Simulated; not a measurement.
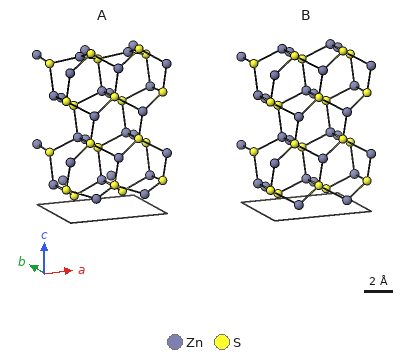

Two geometries of a slab of composition ZnS (cut from the P6_3mc phase), drawn at one scale. One is the start of a relaxation, the other its converged end. The picture is a ball-and-stick view of the 2 × 1 repeat of the cell, outlined in the plane, without the vacuum (origin shifted), seen slightly off an axis.

All numbers below come from DFT PBEsol, scalar-relativistic, plane waves, PAW. (plane-wave cutoff 420 eV; k-point mesh 7 × 5 × 1; occupations gaussian; smearing width 0.05 eV; no spin polarisation; dipole correction; atoms relaxed in a fixed cell; force threshold 0.02 eV/Å; at most 60 steps)

Question: Which geometry has the lower energy?

Answer: Structure A is the relaxed one. Case: (1 0 0) slab, atoms relaxed. The slab is the (1 0 0) face of ZnS. The largest moves relative to the layer's centre, 0.60 Å, are those of Zn atoms. Largest moves by element: Zn 0.60 Å, S 0.18 Å. The lattice vectors keep their values. Among the contacts that change: S–Zn 2.323 → 2.197 Å, S–Zn 2.323 → 2.381 Å, S–Zn 2.319 → 2.277 Å, S–Zn 2.319 → 2.355 Å. Among the angles between lasting bonds that change: Zn–S–Zn 109.2° → 94.2°, Zn–S–Zn 109.7° → 95.7°, S–Zn–S 109.7° → 123.4°. The energy falls by 1.099 eV per cell of the calculation in 4 accepted moves (5 points after the start). The largest force component goes from 1.3 to 0.015 eV/Å. 1 step only repeated the SCF at the same geometry. The run took 4.6 min on 2 threads of Arm Neoverse V2 (shared host), peak memory 1.2 GiB.
